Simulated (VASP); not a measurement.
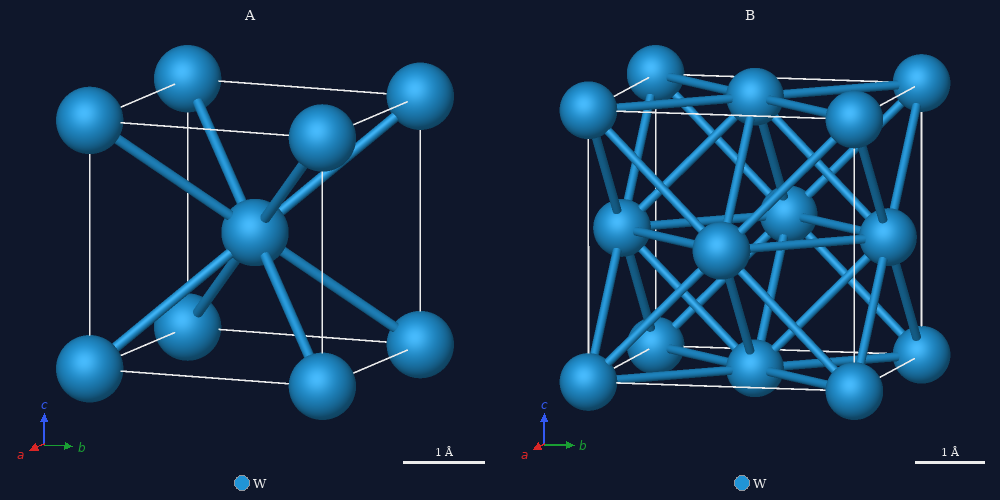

Two structures of W, each relaxed (cell and atoms) at zero pressure; conventional cells in solid outline, small ones repeated, each panel with its own scale. Alike in all runs: VASP 6.6.1; functional LDA; VASP's PAW LDA potentials, release 64 (W_sv); cutoff 600 eV; occupations fermi-dirac, width 0.05 eV; no spin polarisation; no spin-orbit coupling.

Question: Give the type and space group of each panel.

Answer: A: body-centred cubic (W type), Im-3m; B: face-centred cubic (Cu type), Fm-3m.

Question: Rank them by energy, lowest first.

Answer: A, then B (+488 meV/atom), static energies at zero smearing.

Question: Collect the results in a table.

Answer:
| panel | space group | E − E(lowest) (meV/atom) | volume (Å³/atom) |
| --- | --- | --- | --- |
| A | Im-3m | 0 | 15.5 |
| B | Fm-3m | 488 | 15.8 |

The starts are database entries or structure types tried for this composition, and the most stable form need not be among them.

Caveat: spin-orbit coupling is left out, which matters for W, if less for volumes and forces than for levels.

Time and hardware: of two timed runs behind this (LDA cell relaxation), the shorter took 17 s of wall time and the longer 22 s, on one MPI rank of Intel Xeon Platinum 8488C (Sapphire Rapids). Launch command: `mpirun -np 1 vasp_std > vasp.out`. The hosts were shared with other jobs, which can slow a run.
